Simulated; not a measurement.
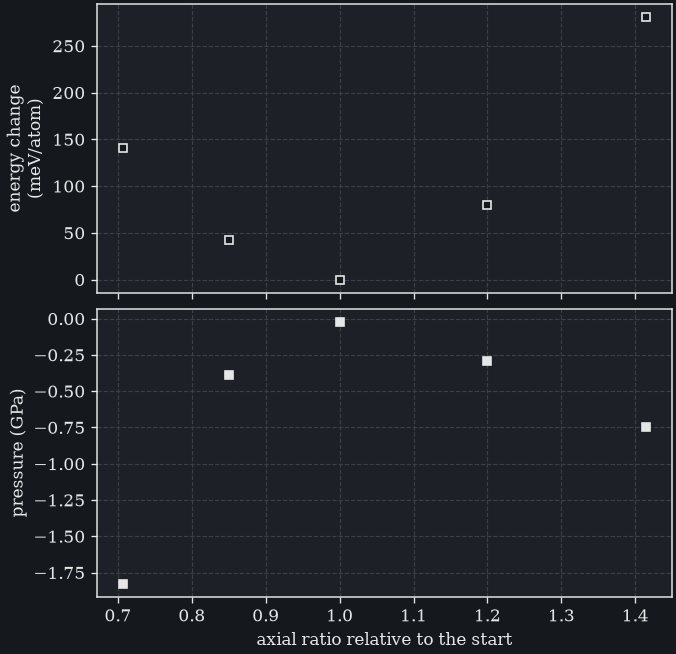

Calculation: deformation of a crystal at fixed volume, lengths along the axis scaled against those across it, fractional coordinates fixed, by plane-wave density functional theory with PAW datasets, free energies less that of the undisturbed cell, pressure positive in compression; scalar-relativistic. Level: PBEsol, no spin polarisation.

wave cutoff 420 eV; k mesh 18×18×18; occupations Gaussian; smearing width 0.15 eV; k shift (0, 0, 0) (mesh steps); start relaxed; path tetragonal; axis direction (0, 0, 1) (Cartesian unit vector).

Structure:
```
CELL_PARAMETERS angstrom
0.00000 3.25993 3.25993
3.25993 0.00000 3.25993
3.25993 3.25993 0.00000
ATOMIC_POSITIONS crystal
In 0.00000 0.00000 0.00000
Sb 0.75000 0.75000 0.75000
```

Figure. Energy change and pressure against relative axial ratio for InSb, space group F-43m (No. 216).

The energy change is 141 meV/atom at relative axial ratio 0.707 and 280 meV/atom at 1.414; the lowest computed point is at relative axial ratio 1.000 (0 meV/atom). The pressure goes from −1.828 GPa at relative axial ratio 0.707 to −0.749 GPa at 1.414, not monotonically, with a high of −0.021 GPa at 1.000.

Timing: 5 of the runs behind this (PBEsol single point; inputs of 2 atoms) took 37 s to 1.9 min of wall time each (median 1.8 min), on one thread of Intel Xeon at 2.5 GHz (Skylake/Cascade Lake). Launch command: `dft run input.yaml --threads 1 --pin off --max-ram 2560MiB --backend cpu --events-out ev --progress --plain --runs-dir out`. The hosts were shared, and the program was a development build.
